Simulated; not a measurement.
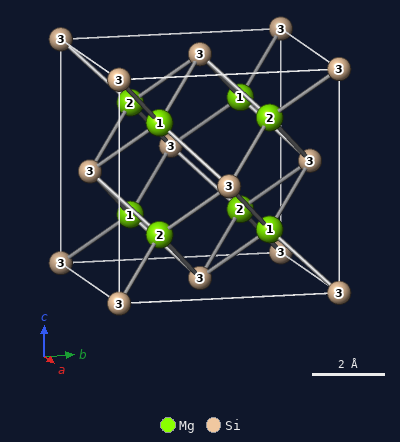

Fig. 1: The structure as given in the input (ball-and-stick view of the cell 4 times as large as that of the calculation, set on its symmetry axes, seen slightly off an axis; atoms are numbered from 1 in the order of the input). Near neighbours in the crystal (not all of them lie inside the picture): Mg has 4 Si at 2.75 Å; Si has 8 Mg at 2.75 Å.

**Single-point calculation of Mg2Si (charge −0.5)**

System: Mg2Si (3 atoms in the cell, total charge −0.5).
Method: DFT BLYP, spin-orbit coupling, plane waves, PAW.

The structure derives from a Materials Project entry. It belongs to a series of runs on one base structure; here: input drawn at random. Figures and captions count atoms from 1; the log counts them from 0 in places.

Input:
```yaml
crystal:
  lattice:
    - [0.0, 3.1698179195, 3.1698179195]
    - [3.1698179195, 0.0, 3.1698179195]
    - [3.1698179195, 3.1698179195, 0.0]
  atoms:
    - { symbol: Mg, position: [0.25, 0.25, 0.25] }
    - { symbol: Mg, position: [0.75, 0.75, 0.75] }
    - { symbol: Si, position: [0.0, 0.0, 0.0] }
total_charge: -0.5
basis:
  ecutwfc: 420
kpoints:
  mp_grid: { kspacing: 0.77 }
hamiltonian:
  xc: blyp
scf:
  occupations: { method: gaussian, width: 0.1 }
output:
  forces: true
  stress: true
  eigenvalues: true
magnetization:
  noncollinear: true
  spin_orbit: true
```

Hardware: 1 thread of an x86-64 CPU, shared host.

Launched with:
```bash
dft run input.yaml --threads 1 --pin off --max-ram 1331MiB --backend cpu --events-out ev --progress --plain --runs-dir out
```

The program's output:
```
Engine: dft, x86_64-unknown-linux-gnu
Pseudopotentials: kind: paw_fr
Pseudopotential: Mg, paw_fr, valence charge 10, recommended cutoff 420 eV (normal), Mg.paw#standard-fr
Pseudopotential: Si, paw_fr, valence charge 4, recommended cutoff 420 eV (normal), Si.paw#standard-fr
Functional definition: BLYP
  parameter beta = 0.0042
  parameter a = 0.04918
  parameter b = 0.132
  parameter c = 0.2533
  parameter d = 0.349
  exchange = b88_x(beta = beta)
  correlation = lyp_c(a = a, b = b, c = c, d = d)
non-collinear run that drives no moment, with spin-orbit: no starting moment large enough to seed its density (crystal.atoms[].spin), no starting occupations that ask for one, no magnetisation constraint and no magnetic field, so the semilocal B_xc is pinned to zero
Crystal: 3 atoms, lattice volume = 63.699 Å³
Basis set: ecut = 420 eV, 1243 PW (Γ), exchange–correlation on 60×60×60 points (8 copies of the dense FFT grid, shifted against one another)
Bands: 34, of which v1, the nominal top of the filled ones, is band 25 counted from 1 (24 counted from 0)
Symmetry: 48 space group operations + 48 with time reversal
Magnetic group: BNS 225.117 (UNI 1619), of the structure as read, at distance tolerance 4.0e-5 Å
k-points: 4 of 27
Projection manifold: j_resolved (fully-relativistic pseudo-atomic orbitals)
Non-local potential: Mg, projectors of the file, l = 0: 3, l = 1: 4, l = 2: 2
Non-local potential: Si, projectors of the file, l = 0: 2, l = 1: 4, l = 2: 4
PAW form: soft (Blöchl's): semilocal exchange-correlation on the pseudo side does not see the compensation charge
PAW frozen core: Mg, regenerated for the run's functional, and the local potential with it (the file was generated under x = pbe(κ = 0.804, μ = 0.2195149727645171), c = pbe(β = 0.06672455060314922))
PAW frozen core: Si, regenerated for the run's functional, and the local potential with it (the file was generated under x = pbe(κ = 0.804, μ = 0.2195149727645171), c = pbe(β = 0.06672455060314922))
PAW one-centre angular grid: Mg, 110 points (default); XC on 160 Gauss nodes
PAW one-centre angular grid: Si, 110 points (default); XC on 64 Gauss nodes
Initial density: superposition of atomic densities (chi_scale 0.1, normalization cell, long waves kept (reshape's long-wave potential 0.00 eV rms))
Initial wavefunctions: pseudopotential atomic-orbital guess
Functional: x = b88, c = lyp
SCF iter   1: F=—  HF=-4491.106356 eV  |F-HF|=—  |Δ(HF+E_count)|=         —  Δρ=6.01e-2  dr2=3.52e0  dr2_m=0.00e0 (ungated)  ethr=3.10e-3  |M|=0.00e0 ∫|m|=0.00e0 μB  |m|>n=0.0e0 m-floor=0.0e0 τ_xc=0.0e0  β_m=0.30  ⟨swp⟩=9.5  Hψ=400  notcnv=0
preconditioner: auto → Kerker (q_TF=auto, 2.327 Å⁻¹)  [metal: Δε(μ)=0.039 eV  Ē_g=7.883 eV  σ=0.100 eV  W_gap=0.22  n_scr=14 (ndim 8)  ℏωp=13.6 eV  f_vac=0.000  D(μ)=5.83/eV (n_scr^D=64)]
spin=Noncollinear: Kerker preconditioning applied to the charge; magnetization (m_x, m_y, m_z) channels mix plain (no charge-response kernel on spin).
SCF iter   2: F=—  HF=-4490.467207 eV  |F-HF|=—  |Δ(HF+E_count)|=   6.39e-1  Δρ=4.32e-2  dr2=1.99e0  dr2_m=0.00e0 (ungated)  ethr=3.10e-3  |M|=0.00e0 ∫|m|=0.00e0 μB  |m|>n=0.0e0 m-floor=0.0e0 τ_xc=0.0e0  β_m=0.65  ⟨swp⟩=3.0  Hψ=129  notcnv=0  defer=10
SCF iter   3: F=—  HF=-4489.741033 eV  |F-HF|=—  |Δ(HF+E_count)|=   7.26e-1  Δρ=8.50e-3  dr2=6.91e-2  dr2_m=0.00e0 (ungated)  ethr=3.10e-3  |M|=0.00e0 ∫|m|=0.00e0 μB  |m|>n=0.0e0 m-floor=0.0e0 τ_xc=0.0e0  β_m=0.75  ⟨swp⟩=3.8  Hψ=142  notcnv=0  defer=10
SCF iter   4: F=—  HF=-4489.738715 eV  |F-HF|=—  |Δ(HF+E_count)|=   2.32e-3  Δρ=2.97e-3  dr2=5.70e-3  dr2_m=0.00e0 (ungated)  ethr=2.82e-4  |M|=0.00e0 ∫|m|=0.00e0 μB  |m|>n=0.0e0 m-floor=0.0e0 τ_xc=0.0e0  β_m=0.88  ⟨swp⟩=2.0  Hψ=105  notcnv=0  defer=10
SCF iter   5: F=—  HF=-4489.742877 eV  |F-HF|=—  |Δ(HF+E_count)|=   4.16e-3  Δρ=7.88e-4  dr2=8.78e-4  dr2_m=0.00e0 (ungated)  ethr=2.33e-5  |M|=0.00e0 ∫|m|=0.00e0 μB  |m|>n=0.0e0 m-floor=0.0e0 τ_xc=0.0e0  β_m=0.94  ⟨swp⟩=2.0  Hψ=74  notcnv=0  defer=10
SCF iter   6: F=—  HF=-4489.743446 eV  |F-HF|=—  |Δ(HF+E_count)|=   5.69e-4  Δρ=2.70e-4  dr2=7.81e-5  dr2_m=0.00e0 (ungated)  ethr=3.58e-6  |M|=0.00e0 ∫|m|=0.00e0 μB  |m|>n=0.0e0 m-floor=0.0e0 τ_xc=0.0e0  β_m=0.97  ⟨swp⟩=2.0  Hψ=76  notcnv=0  defer=10
SCF iter   7: F=—  HF=-4489.743470 eV  |F-HF|=—  |Δ(HF+E_count)|=   2.41e-5  Δρ=5.04e-5  dr2=2.25e-6  dr2_m=0.00e0 (ungated)  ethr=3.19e-7  |M|=0.00e0 ∫|m|=0.00e0 μB  |m|>n=0.0e0 m-floor=0.0e0 τ_xc=0.0e0  β_m=0.98  ⟨swp⟩=2.0  Hψ=82  notcnv=0  defer=10
SCF iter   8: F=-4489.743472 eV  HF=-4489.743472 eV  |F-HF|=6.02e-8  |Δ(HF+E_count)|=   1.38e-6  Δρ=7.62e-6  dr2=1.94e-8  dr2_m=0.00e0 (ungated)  ethr=4.08e-10  |M|=0.00e0 ∫|m|=0.00e0 μB  |m|>n=0.0e0 m-floor=0.0e0 τ_xc=0.0e0  ⟨swp⟩=10.0  Hψ=335  notcnv=0
SCF 1 converged in 8 iterations: F = -4489.743472 eV  dr2 = 1.94e-8
  greatest PAW one-centre occupation: 1.000 electrons in one spin orbital (limit 2), on the Mg atom at site 1 (counted from 0), in its partial waves of l = 0
```

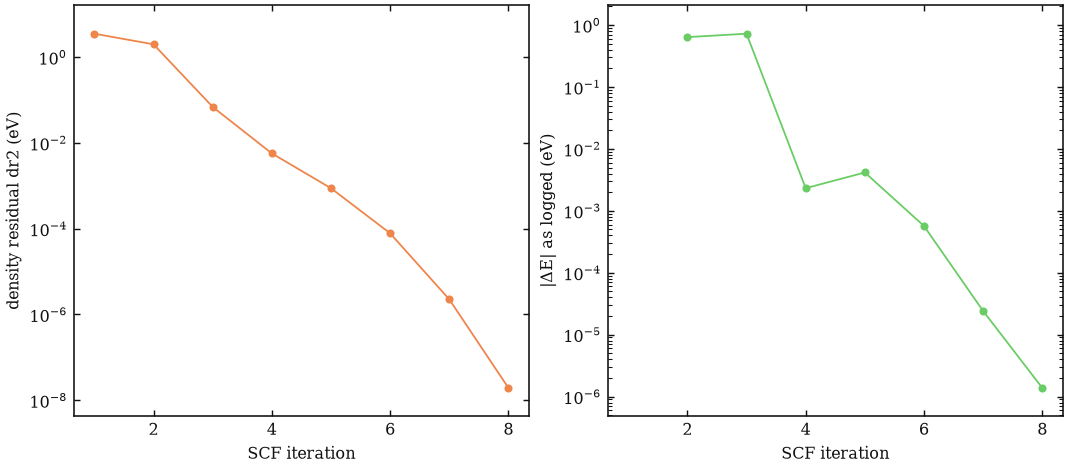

Fig. 2: Convergence of the self-consistent field: density residual dr2 and size of the energy change against the SCF iteration. The residual falls at every step.

```
SCF converged after 8 iterations
Magnetization: |M| = 0.0000 μB,  M = (+0.0000, +0.0000, +0.0000) μB
Absolute magnetization: 0.0000 μB (∫|m|)
  site 0: m = (+0.0000, +0.0000, +0.0000) μB, |m| = 0.0000 μB  (R = 1.13 Å)
  site 1: m = (+0.0000, +0.0000, +0.0000) μB, |m| = 0.0000 μB  (R = 1.13 Å)
  site 2: m = (+0.0000, +0.0000, +0.0000) μB, |m| = 0.0000 μB  (R = 1.13 Å)
Free energy (F): -4489.743472 eV
Harris-Foulkes:  -4489.743472 eV  (|F-HF|=6.02e-8)
Internal energy: -4489.734312 eV  (E = F + TS)
E sigma→0 (E₀):  -4489.738892 eV
Entropy (-TS):   -0.009160 eV (-3.053 meV/atom)
Fermi energy:    7.235947 eV
--- Per-component energies (eV) ---
  E_band       = -694.099501
  E_kinetic    = 197.925964
  E_local      = -3391.998102  (includes V_loc(G=0)·N_el)
  E_nonlocal   = 212.101188
  E_hartree    = 1235.465183
  E_xc         = -114.692713
  E_vxc        = -123.559773  (∫ρ·V_xc dr)
  E_paw        = -1110.614865  (= ΣΔE_a)
  E_vpaw       = -59.494673  (= ΣTr[D̂ρ^β])
  E_aug_tail   = 0.000006  (compensation charges beyond the density's cutoff)
  E_ewald      = -1517.939896
  E_core_change = 0.018923  (= ΣΔE_core)
  E_smearing   = -0.009160  (= −TS)
  E_closure    = 0.000000  (closes the sum)
  E_deformation_potential = -5.802703  (in the stress; not in F)
  Σ components = -4489.743472   (vs F -4489.743472, Δ=0.00e0)
--- Forces (eV/Å), atoms counted from 1 ---
  atom   1  Mg    -0.00000000     0.00000000    -0.00000000
  atom   2  Mg    -0.00000000    -0.00000000    -0.00000000
  atom   3  Si    -0.00000000     0.00000000    -0.00000000
  max |Σ_I F_I| component: 7.40e-17 eV/Å
--- Stress (GPa, compression-positive) ---
       -0.047080       0.000000       0.000000
        0.000000      -0.047080       0.000000
       -0.000000       0.000000      -0.047080
  P = ⅓ Tr σ = -0.0471 GPa (-0.471 kbar)
--- Band table (eV) ---
  k-point 0: bands = ["-69.7390", "-69.7390", "-69.7358", "-69.7358", "-36.8811", "-36.8811", "-36.8669", "-36.8669", "-36.5918", "-36.5918", "-36.5918", "-36.5918", "-36.5771", "-36.5771", "-36.5771", "-36.5771", "-2.7967", "-2.7967", "6.3142", "6.3142", "6.3482", "6.3482", "6.3482", "6.3482", "8.2497", "8.2497", "8.8920", "8.8920", "8.9126", "8.9126", "8.9126", "8.9126", "12.0072", "12.0072"]
  k-point 1: bands = ["-69.7382", "-69.7382", "-69.7366", "-69.7366", "-36.8777", "-36.8777", "-36.8706", "-36.8706", "-36.5884", "-36.5884", "-36.5882", "-36.5882", "-36.5810", "-36.5810", "-36.5808", "-36.5808", "-1.8870", "-1.8870", "2.5919", "2.5919", "5.7478", "5.7478", "5.7701", "5.7701", "7.7374", "7.7374", "9.1664", "9.1664", "9.1764", "9.1764", "11.6702", "11.6702", "12.1238", "12.1238"]
  k-point 2: bands = ["-69.7382", "-69.7382", "-69.7366", "-69.7366", "-36.8779", "-36.8779", "-36.8708", "-36.8708", "-36.5932", "-36.5932", "-36.5858", "-36.5858", "-36.5833", "-36.5833", "-36.5760", "-36.5760", "-1.5647", "-1.5647", "2.9911", "2.9911", "4.7112", "4.7112", "4.7190", "4.7190", "7.0579", "7.0579", "7.3446", "7.3446", "12.1907", "12.1907", "12.1990", "12.1990", "13.1117", "13.1117"]
  k-point 3: bands = ["-69.7374", "-69.7374", "-69.7374", "-69.7374", "-36.8744", "-36.8744", "-36.8744", "-36.8744", "-36.5897", "-36.5897", "-36.5895", "-36.5895", "-36.5797", "-36.5797", "-36.5796", "-36.5796", "-0.9453", "-0.9453", "2.5928", "2.5928", "2.6313", "2.6313", "4.9558", "4.9558", "7.3647", "7.3647", "10.5124", "10.5124", "11.5347", "11.5347", "11.6268", "11.6268", "11.7075", "11.7075"]
```

Summary:

```tsv
quantity	value
outcome	converged
space group (tolerance 0.01 Å)	Fm-3m (225)
electrons treated	24.500
free energy	−4489.7435 eV
Fermi energy	7.236 eV
gap on the k-point mesh	none (metallic)
net moment of the cell	0.00 μB
integrated absolute moment	0.00 μB
pressure	−0.05 GPa
largest force (length of the vector)	under 0.001 eV/Å
wall time	4.5 s
peak memory	0.35 GiB
```
